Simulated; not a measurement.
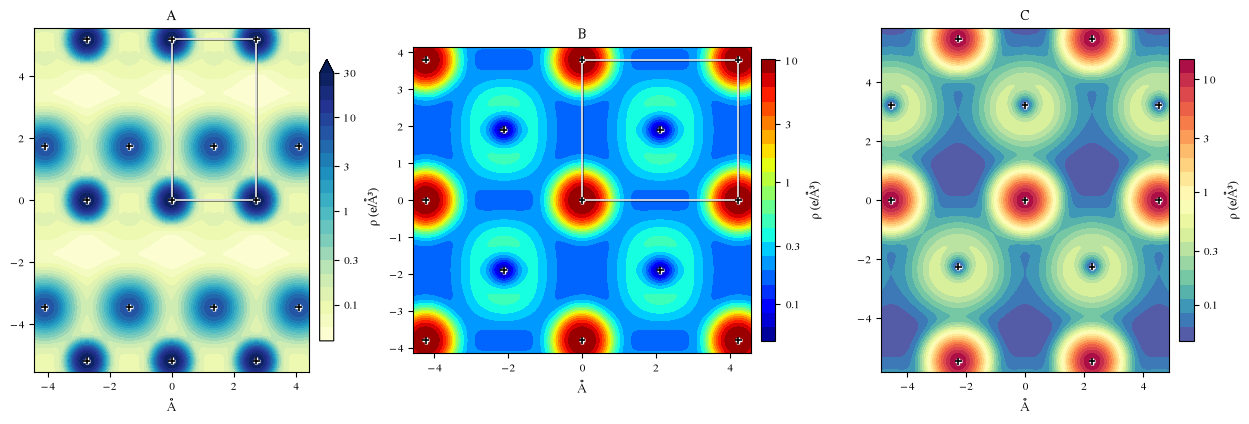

The valence pseudo-density of 3 systems, each on a plane through atoms (crosses mark nuclei in the plane).

Computed with Kohn-Sham DFT of a periodic cell, PBE, built-in PAW.

System 1: MgO, the (110) plane of the conventional cell. Space group P-6m2; a cell that goes back to a database of computed crystals (as listed there, or changed since), not necessarily the ambient phase; computed pressure about −7 GPa in this cell.

```
Mg O
1.0
     2.99564    0.00000    0.00000
    -1.49782    2.59430    0.00000
     0.00000    0.00000    2.73224
Mg O
1 1
Direct
  0.00000 0.00000 0.00000
  0.33333 0.66667 0.50000
```

System 2: TiSi, the (100) plane of the conventional cell. Space group Cmmm; a cell that goes back to a database of computed crystals (as listed there, or changed since), not necessarily the ambient phase.

System 3: EuSi, the (001) plane of the conventional cell. Space group Cmcm; a cell that goes back to a database of computed crystals (as listed there, or changed since), not necessarily the ambient phase; no Hubbard U on the f states and no spin–orbit coupling; spin-polarised.

```
Eu Si
1.0
     4.54142    0.00000    0.00000
     0.00000   10.94348    0.00000
     0.00000    0.00000    3.89321
Eu Si
4 4
Direct
  0.00000 0.14181 0.75000
  0.50000 0.64181 0.75000
  0.00000 0.85819 0.25000
  0.50000 0.35819 0.25000
  0.00000 0.43493 0.75000
  0.50000 0.93493 0.75000
  0.00000 0.56507 0.25000
  0.50000 0.06507 0.25000
```

> Which map belongs to which system?

Panel A is system 1, MgO: the plane holds Mg and O. Mg–O (2.20 Å): the density is about 0.28 e/Å³ at the midpoint. Panel B is system 2, TiSi: the plane holds Ti and Si. Ti–Si (2.85 Å): the density is about 0.22 e/Å³ at the midpoint. Panel C is system 3, EuSi: the plane holds Eu and Si. Eu–Si (3.21 Å): the density is about 0.15 e/Å³ at the midpoint.

Time and hardware: 3 timed runs behind this (PBE single point; inputs of 2 to 4 atoms) took 2.4 to 34 s of wall time each, on 2 threads of Arm Neoverse N1. Launch command: `dft run input.yaml --threads 2 --pin off --max-ram 5120MiB --backend cpu --events-out ev --progress --plain --runs-dir out`. The hosts were shared with other jobs. The program was a development build.
